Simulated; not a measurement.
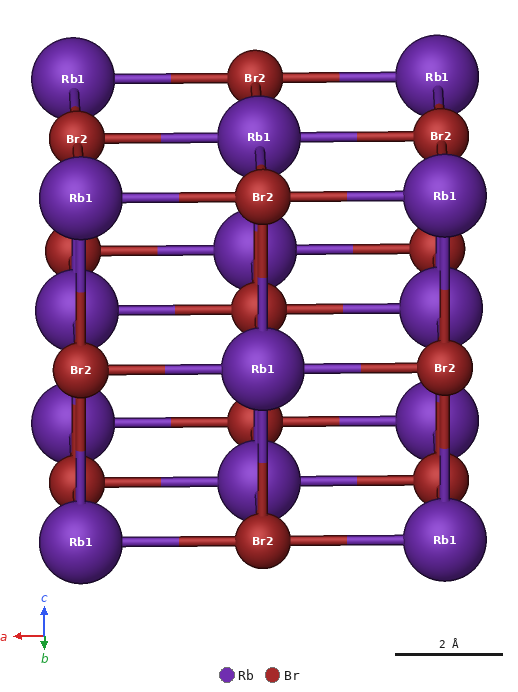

This is a symmetric starting cell of RbBr. The picture is a ball-and-stick view of the conventional cell (4 times the calculation's cell), seen from a free direction. Lengths and directions refer to the drawn axes.

Computed with an electronic-structure code, DFT PBEsol, scalar-relativistic, plane waves, PAW. (plane-wave cutoff 420 eV; k-point mesh 6 × 6 × 6; occupations gaussian; smearing width 0.02 eV; no spin polarisation)

Change: All lengths are scaled by −1.7 % (volume −5.1 %), the atoms keeping their fractional coordinates. No relaxation follows. The starting cell wasn't computed here and needn't be at equilibrium, so the pressure needn't be due to the change alone.

Question: Predict the response.

Answer: The pressure is 0.8 GPa (not all of it need come from the change, since the unchanged cell can be under pressure at this level too). All forces vanish by symmetry. Among the bonded contacts that change: Br–Rb 3.428 → 3.368 Å. The space group stays Fm-3m (No. 225).

Drawn alike, the variant:

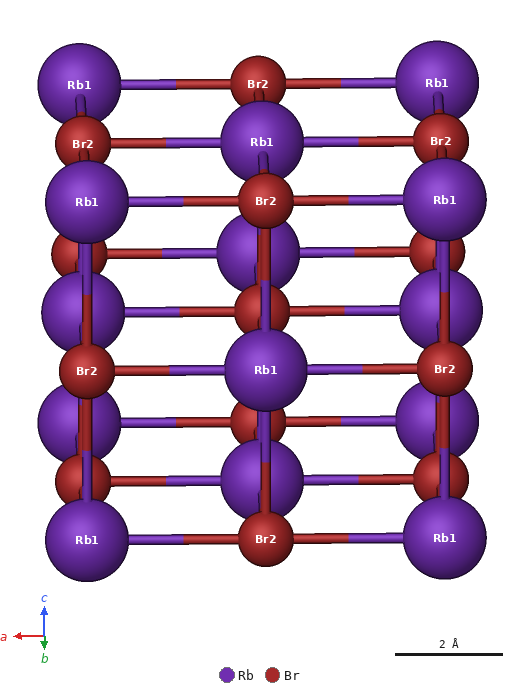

Time and hardware: the PBEsol single point behind this (2 atoms in its input) needed 1.4 s (wall time) on one thread (processor not recorded). Command: `dft run input.yaml --threads 1 --pin off --max-ram 1331MiB --backend cpu --events-out ev --progress --plain --runs-dir out`. The program was a development build.
